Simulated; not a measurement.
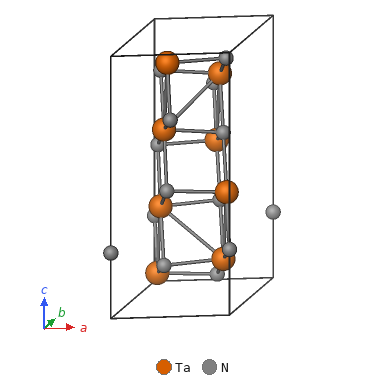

System: Ta₄N₅, space group I4/m (No. 87). The picture shows the cell.

Starting cell:
```
CELL_PARAMETERS angstrom
0.00000 0.00000 -4.26376
-3.43270 -3.43270 -2.13188
-6.86541 6.86541 0.00000
ATOMIC_POSITIONS crystal
Ta 0.19427 0.61146 0.33867
Ta 0.69427 0.61146 0.83867
Ta 0.08867 0.82267 0.05573
Ta 0.58867 0.82267 0.55573
Ta 0.91133 0.17733 0.44427
Ta 0.41133 0.17733 0.94427
Ta 0.80573 0.38854 0.16133
Ta 0.30573 0.38854 0.66133
N 0.00000 0.00000 0.25000
N 0.50000 0.00000 0.75000
N 0.10841 0.78318 0.54989
N 0.60841 0.78318 0.04989
N 0.29989 0.40022 0.14159
N 0.79989 0.40022 0.64159
N 0.70011 0.59978 0.35841
N 0.20011 0.59978 0.85841
N 0.89159 0.21682 0.95011
N 0.39159 0.21682 0.45011
```

Method: rigid slide of a crystal across a plane by tilting cell vector c, one fault a cell, unrelaxed, by plane-wave density functional theory with PAW datasets, free energies less that of the undisturbed cell; scalar-relativistic. Level: r2SCAN, no spin polarisation.

```
          setting                                       value
      wave cutoff                                      500 eV
           k mesh                                      10×8×4
      occupations                                    Gaussian
   smearing width                                     0.15 eV
          k shift                      (0, 0, 0) (mesh steps)
            start                                     relaxed
height of the cut               0 (fraction of cell vector c)
      slip vector  (0, 1) (multiples of cell vectors a and b)
```

Predict the fault energy and shear traction against slip. The slip takes the values 0.0, 0.1, 0.2, 0.3, 0.4, 0.6, 0.8.

The highest fault energy among the points, the barrier to rigid slip along this vector, is 37300 mJ/m² at slip 0.4; no local minimum, hence no metastable fault, shows among the points. The shear traction goes from 0 GPa at slip 0.0 to −75 GPa at 0.8, not monotonically, with a high of 328 GPa at 0.2 and a low of −171 GPa at 0.6.

| slip (fraction of the slip vector) | fault energy (mJ/m²) | shear traction (GPa) |
| --- | --- | --- |
| 0.0 | 0.0 | 0 |
| 0.1 | 2976.2 | 132 |
| 0.2 | 15651.4 | 328 |
| 0.3 | 33362.3 | 268 |
| 0.4 | 37313.1 | −121 |
| 0.6 | 15968.7 | −171 |
| 0.8 | 5124.0 | −75 |

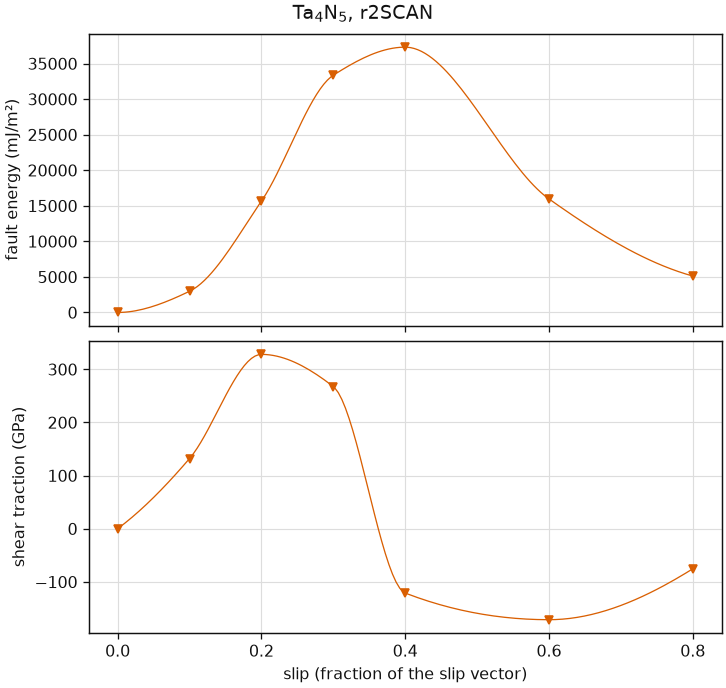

Note: atoms far too close at some points of the scan.

Time and hardware: 7 of the runs behind this (r2SCAN single point; inputs of 18 atoms) needed 79 s to 2 min of wall time each (median 87 s), on 2 threads of virtual AMD Turin (Zen 5). Launch command: `dft run input.yaml --threads 2 --pin off --max-ram 5120MiB --backend cpu --events-out ev --progress --plain --runs-dir out`. The hosts were shared, and the program was a development build.
